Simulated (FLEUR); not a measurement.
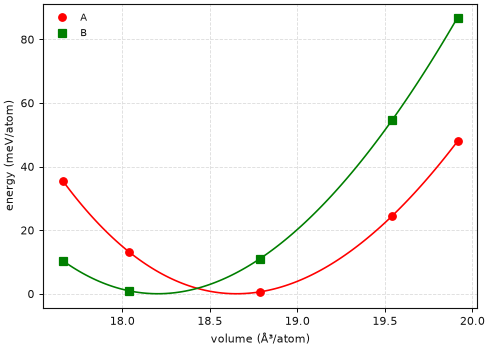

The figure compares two calculations of the energy against volume, each curve from its own zero. The first is for Ta, space group Fm-3m (No. 225).

The cell holds 1 atom.

Method: all-electron LAPW DFT, no spin polarisation; energies at scaled volumes of the given cell, shape and fractions fixed, counted from the fit's minimum, third-order Birch-Murnaghan fit (FLEUR MaX-R8.1 (later development tree)). Level: SCAN.

k mesh 11×11×11; occupations Fermi–Dirac; smearing width 0.05 eV; potentials all electron; program settings basis FLAPW, kmax 4.1 1/bohr.

In the second, the level changes from SCAN to r2SCAN.

Which of A and B is the second calculation, and what did the change do?

A. The equilibrium volume rises from 18.20 to 18.65 Å³/atom (+2.5 %) and the bulk modulus hardly changes (197 and 198 GPa).

V0 and the bulk modulus come from third-order Birch–Murnaghan fits.
